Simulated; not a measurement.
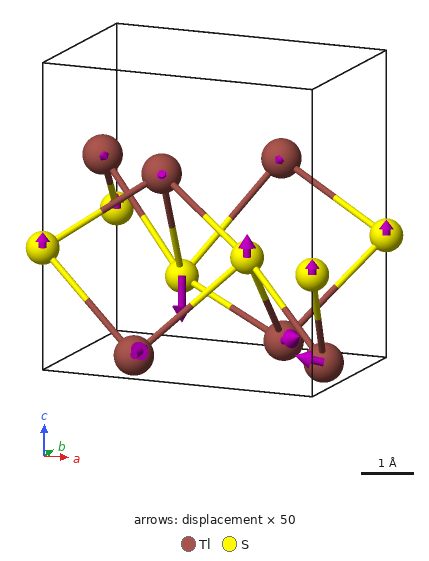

A relaxation of a crystal of Tl2S (built on the database structure type). The starting structure is drawn; purple arrows show the displacements (the part carried along by the change of the cell is left out), 50 times their true length.

A ball-and-stick model of the cell of the calculation, seen slightly off an axis.

All numbers below come from DFT, r2SCAN+rVV10, plane waves, PAW. Set-up: plane-wave cutoff 500 eV; k-point mesh 6 × 6 × 6; occupations fermi dirac; smearing width 0.03 eV; no spin polarisation; cell and atoms relaxed; force threshold 0.01 eV/Å; at most 120 steps.

Which element moves most?

Sulfur: up to 0.018 Å, against 0.012 Å for thallium.

What happened in the run?

After 4 accepted moves (5 points after the start) the energy has fallen by 1.6 meV per atom. Largest force component: 0.094 eV/Å at the start, 0.0092 eV/Å at the end. The pressure goes from 0.80 to 0.00 GPa. The SCF was repeated once at an unchanged geometry on a basis and grid sized afresh for the cell, which shifted the energy by less than 0.05 meV per atom at most. An S atom moves most relative to the cell: 0.018 Å along −c. By element the largest moves are S 0.018 Å, Tl 0.012 Å. The drawn cell changes as follows: a = b 7.014 → 7.039 Å (+0.4 %), c 5.992 → 6.069 Å (+1.3 %); the volume changes by +2.0 %. Among the contacts that change: S–Tl 3.015 → 3.051 Å, S–Tl 2.930 → 2.953 Å, S–Tl 2.913 → 2.933 Å, S–Tl 2.829 → 2.845 Å. The space group stays P3 (No. 143).

Timing: the r2SCAN+rVV10 relaxation behind this (9 atoms in its input) took 3.6 min of wall time on 2 threads of AMD EPYC 7R13 (Zen 3), with a peak memory of 1.7 GiB. The command was `dft run input.yaml --threads 2 --pin off --max-ram 20275MiB --backend cpu --events-out ev --progress --plain --runs-dir out`. The host was shared, and the program was a development build.
